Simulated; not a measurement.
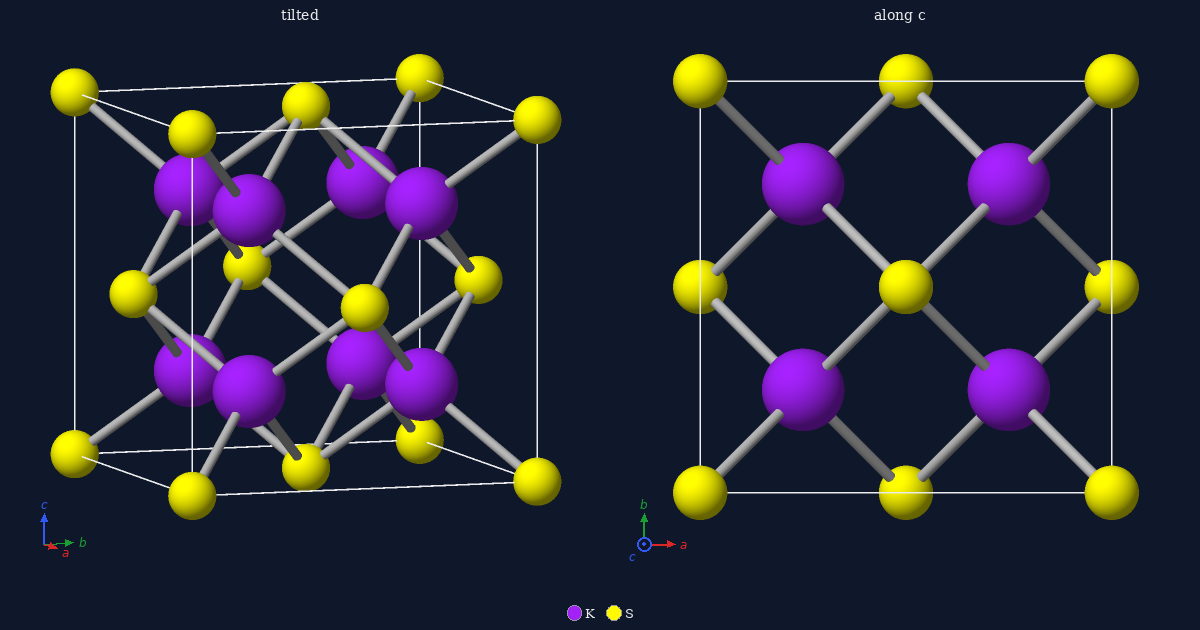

The crystal in a ball-and-stick representation, seen slightly off an axis and along the c axis. The conventional unit cell is outlined; an atom on or near a face, edge or corner is repeated at each equivalent position. Cell: a = 7.46 Å, b = 7.46 Å, c = 7.46 Å, α = 90.00°, β = 90.00°, γ = 90.00°.

The initial geometry was a structure as deposited in the Crystallography Open Database. Earlier steps of the study may have refined or changed the cell and positions. A calculation with the program used it as input.

Explain the picture.

Answer. Formula: K₂S. It takes space group Fm-3m (No. 225) on a face-centred cubic lattice. Among the common structure types it is antifluorite. The cell comprises 4 formula units: 8 K, 4 S. The K atoms are each bonded to four S in a tetrahedral arrangement at about 3.2 Å. S is linked to eight K in a cubic arrangement at about 3.2 Å. The bonds build a three-dimensional framework.

Run with an electronic-structure code, DFT PBE, scalar-relativistic, plane waves, PAW and these settings: an energy cutoff of 420 eV, k-points about 0.24 Å⁻¹ apart, Gaussian smearing of 0.02 eV, no spin polarisation.

How large a gap does the method give, if there is one?

Answer. A semiconductor at this level, with a gap of 2.32 eV, indirect.

List the Bader charges.

Answer. K +0.76 e; S -1.52 e.

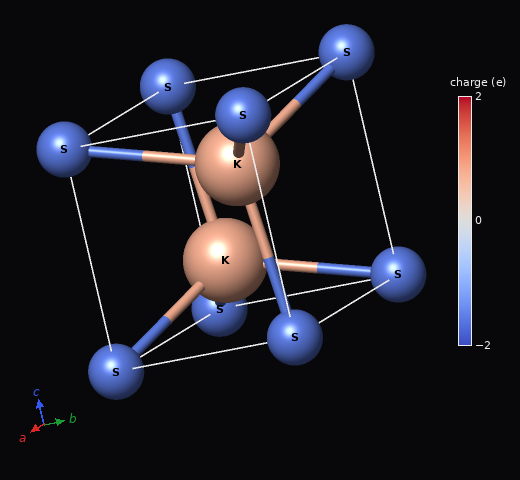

The atoms coloured by those charges. The run's cell of 3 atoms is drawn, so axes and origin can differ from the first picture.

Is the structure relaxed at this level of theory?

Answer. Yes. All forces vanish to within 0.01 eV/Å. The pressure is 0.0 GPa, close to zero.

Timing: the PBE single point behind this (3 atoms in its input) took 18 s (wall time) on one thread of Intel Xeon Platinum 8375C (Ice Lake), with a peak memory of 0.41 GiB. Command: `dft run input.yaml --threads 1 --pin off --max-ram 2560MiB --backend cpu --events-out ev --progress --plain --runs-dir out`. The host was shared, so the time is rough. The program was a development build.
